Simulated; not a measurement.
## LaMg (charge +10): single-point calculation

LaMg (4 atoms in the cell, total charge +10), computed with DFT, PBE, plane waves, PAW, no spin polarisation.

The structure derives from a Materials Project entry. Some settings of this run were made unusual or wrong on purpose.

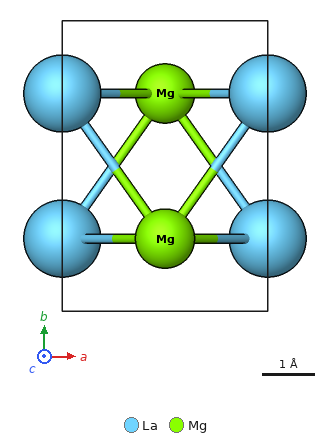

Figure 1. The structure as given in the input (ball-and-stick view of the cell of the calculation, along the c axis). Near neighbours in the crystal (not all of them lie inside the picture): La has 8 Mg at 3.43 to 3.44 Å; Mg has 8 La at 3.43 to 3.44 Å.

**Input**
```yaml
crystal:
  lattice:
    - [3.9676887626, 0.0, 0.0]
    - [0.0, 5.6087060356, 0.0]
    - [0.0, 0.0, 5.6087257294]
  atoms:
    - { symbol: La, position: [0.0, 0.75, 0.7498232823] }
    - { symbol: La, position: [0.0, 0.25, 0.2501767177] }
    - { symbol: Mg, position: [0.5, 0.25, 0.7502487729] }
    - { symbol: Mg, position: [0.5, 0.75, 0.2497512271] }
basis:
  ecutwfc: 420
kpoints:
  mp_grid: { grid: [9, 6, 6] }
hamiltonian:
  xc: pbe
scf:
  occupations: { method: gaussian, width: 0.1 }
  max_iter: 100
output:
  forces: true
  eigenvalues: true
  stress: true
total_charge: 10
```

Machine: 2 threads of Arm Neoverse V1, 24 GiB of memory available, shared host.

Launched with:
```bash
dft run input.yaml --threads 2 --pin off --max-ram 5632MiB --backend cpu --events-out ev --progress --plain --runs-dir out
```

**Output**
```
Engine: dft, aarch64-unknown-linux-gnu
Pseudopotentials: kind: paw
Pseudopotential: La, paw, valence charge 11, recommended cutoff 420 eV (normal), La.paw
Pseudopotential: Mg, paw, valence charge 10, recommended cutoff 420 eV (normal), Mg.paw
Functional definition: PBE
  parameter kappa = 0.804
  parameter beta = 0.06672455060314922
  exchange = pbe_x(kappa = kappa, mu = beta*pi^2/3)
  correlation = pbe_c(beta = beta)
Crystal: 4 atoms, lattice volume = 124.814 Å³
Basis set: ecut = 420 eV, 2441 PW (Γ), exchange–correlation on 54×80×80 points (8 copies of the dense FFT grid, shifted against one another)
Bands: 20, of which v1, the nominal top of the filled ones, is band 16 counted from 1 (15 counted from 0)
Symmetry: 8 space group operations
Space group: Pmma (ITA 51), of the structure as read, at distance tolerance 5.0e-5 Å
k-points: 80 of 324
Non-local potential: La, projectors of the file, l = 0: 3, l = 1: 2, l = 2: 2, l = 3: 3
Non-local potential: Mg, projectors of the file, l = 0: 3, l = 1: 2, l = 2: 1
PAW form: soft (Blöchl's): semilocal exchange-correlation on the pseudo side does not see the compensation charge
PAW one-centre angular grid: La, 590 points (default); XC on 64 Gauss nodes
PAW one-centre angular grid: Mg, 110 points (default); XC on 64 Gauss nodes
Initial density: superposition of atomic densities (neutral atoms scaled as one to the charged cell's electrons: chi_scale 0, normalization atom), corrected by the library's trained network
Initial wavefunctions: pseudopotential atomic-orbital guess
Functional: x = pbe(κ = 0.804, μ = 0.2195149727645171), c = pbe(β = 0.06672455060314922)
SCF iter   1: F=—  HF=-16501.554871 eV  |F-HF|=—  |Δ(HF+E_count)|=         —  Δρ=3.65e-1  dr2=1.15e2  ethr=1.77e-3  ⟨swp⟩=6.9  Hψ=9216  notcnv=0
preconditioner: auto → Resta (q_TF=auto, 2.175 Å⁻¹)  ε∞=1.7  [insulator: Δε(μ)=13.225 eV  Ē_g=13.808 eV  σ=0.100 eV  W_gap=1.00  n_scr=18 (ndim 8)  ℏωp=11.5 eV  f_vac=0.000  D(μ)=0.00/eV (n_scr^D=0)  ε∞_Penn≈1.7]
SCF iter   2: F=—  HF=-16436.361892 eV  |F-HF|=—  |Δ(HF+E_count)|=    6.52e1  Δρ=1.68e-1  dr2=2.90e1  ethr=1.77e-3  ⟨swp⟩=8.1  Hψ=8308  notcnv=0  defer=7
SCF iter   3: F=—  HF=-16429.259816 eV  |F-HF|=—  |Δ(HF+E_count)|=    7.10e0  Δρ=1.77e-2  dr2=3.08e-1  ethr=1.77e-3  ⟨swp⟩=15.8  Hψ=11262  notcnv=0  defer=61
SCF iter   4: F=—  HF=-16429.385079 eV  |F-HF|=—  |Δ(HF+E_count)|=   1.25e-1  Δρ=5.17e-3  dr2=2.12e-2  ethr=9.64e-4  ⟨swp⟩=7.6  Hψ=4880  notcnv=0  defer=60
SCF iter   5: F=—  HF=-16429.368270 eV  |F-HF|=—  |Δ(HF+E_count)|=   1.68e-2  Δρ=1.91e-3  dr2=1.68e-3  ethr=6.62e-5  ⟨swp⟩=3.3  Hψ=3886  notcnv=0  defer=21
SCF iter   6: F=—  HF=-16429.367197 eV  |F-HF|=—  |Δ(HF+E_count)|=   1.07e-3  Δρ=6.16e-4  dr2=1.84e-4  ethr=5.24e-6  ⟨swp⟩=2.4  Hψ=2604  notcnv=0  defer=9
SCF iter   7: F=—  HF=-16429.367082 eV  |F-HF|=—  |Δ(HF+E_count)|=   1.15e-4  Δρ=5.29e-5  dr2=1.56e-6  ethr=5.76e-7  ⟨swp⟩=2.1  Hψ=2332  notcnv=0  defer=4
SCF iter   8: F=—  HF=-16429.367021 eV  |F-HF|=—  |Δ(HF+E_count)|=   6.09e-5  Δρ=2.28e-6  dr2=4.39e-9  ethr=3.13e-10  ⟨swp⟩=24.9  Hψ=18651  notcnv=0
SCF iter   9: F=-16429.367021 eV  HF=-16429.367021 eV  |F-HF|=6.55e-11  |Δ(HF+E_count)|=   1.82e-9  Δρ=2.41e-7  dr2=8.21e-11  ethr=1.37e-11  ⟨swp⟩=2.0  Hψ=5077  notcnv=0
SCF 1 converged in 9 iterations: F = -16429.367021 eV  dr2 = 8.21e-11
  greatest PAW one-centre occupation: 1.000 electrons in one spin orbital (limit 2), on the Mg atom at site 3 (counted from 0), in its partial waves of l = 0
SCF converged after 9 iterations
Free energy (F): -16429.367021 eV
Harris-Foulkes:  -16429.367021 eV  (|F-HF|=6.55e-11)
Internal energy: -16429.367021 eV  (E = F + TS)
E sigma→0 (E₀):  -16429.367021 eV
Fermi energy:    -0.029903 eV
--- Per-component energies (eV) ---
  E_band       = -855.433028
  E_kinetic    = 437.781144
  E_local      = -4077.026206  (includes V_loc(G=0)·N_el)
  E_nonlocal   = 360.432622
  E_hartree    = 1440.598159
  E_xc         = -260.465264
  E_vxc        = -270.413693  (∫ρ·V_xc dr)
  E_paw        = -11413.870125  (= ΣΔE_a)
  E_vpaw       = -187.402915  (= ΣTr[D̂ρ^β])
  E_aug_tail   = -0.000005  (compensation charges beyond the density's cutoff)
  E_ewald      = -2916.817345
  E_smearing   = -0.000000  (= −TS)
  E_closure    = 0.000000  (closes the sum)
  E_deformation_potential = 150.257331  (in the stress; not in F)
  Σ components = -16429.367021   (vs F -16429.367021, Δ=0.00e0)
--- Forces (eV/Å), atoms counted from 1 ---
  atom   1  La     0.00000000     0.00000000    -0.00026045
  atom   2  La    -0.00000000     0.00000000     0.00026045
  atom   3  Mg    -0.00000000     0.00000000    -0.00211591
  atom   4  Mg     0.00000000     0.00000000     0.00211591
  max |Σ_I F_I| component: 0.00e0 eV/Å
--- Stress (GPa, compression-positive) ---
       63.839130       0.000000       0.000000
        0.000000      63.850260       0.000000
        0.000000       0.000000      63.850009
  P = ⅓ Tr σ = 63.8465 GPa (638.465 kbar)
--- Band table (eV; the first three rows and the last of 80) ---
  k-point 0: bands = ["-67.0323", "-67.0323", "-33.8162", "-33.8162", "-33.8155", "-33.8155", "-33.8155", "-33.8154", "-23.7563", "-23.7017", "-7.3962", "-7.3962", "-7.0744", "-7.0739", "-7.0739", "-7.0064", "6.9460", "8.4545", "10.3324", "10.3325"]
  k-point 1: bands = ["-67.0323", "-67.0323", "-33.8162", "-33.8162", "-33.8155", "-33.8155", "-33.8155", "-33.8154", "-23.7526", "-23.7053", "-7.3782", "-7.3754", "-7.0994", "-7.0964", "-7.0698", "-7.0110", "7.1253", "8.5604", "10.3029", "10.3415"]
  k-point 2: bands = ["-67.0323", "-67.0323", "-33.8160", "-33.8160", "-33.8157", "-33.8157", "-33.8155", "-33.8154", "-23.7425", "-23.7152", "-7.3265", "-7.3181", "-7.1659", "-7.1571", "-7.0573", "-7.0234", "7.6200", "8.6711", "10.1435", "10.3474"]
  k-point 79: bands = ["-67.0323", "-67.0323", "-33.8162", "-33.8162", "-33.8162", "-33.8162", "-33.8154", "-33.8154", "-23.7026", "-23.7026", "-7.3980", "-7.3980", "-7.3849", "-7.3849", "-7.0071", "-7.0071", "8.4800", "8.4800", "10.3308", "10.3308"]
```

**What the run reported**

- outcome: converged
- space group (tolerance 0.01 Å): Pm-3m (221)
- electrons treated: 32
- free energy: −16429.3670 eV
- Fermi energy: −0.030 eV
- gap on the k-point mesh: 13.95 eV
- pressure: 63.85 GPa
- largest force (length of the vector): 0.002 eV/Å
- wall time: 14 s (CPU time 27 s)
- peak memory: 0.48 GiB

**Diagnosis**

A setting was made wrong on purpose: a charge that the system can't hold (`total_charge`). The cell cannot bind or give up so many electrons; the background charge dominates. The program still converged, but the numbers can't be taken as results for the intended system.
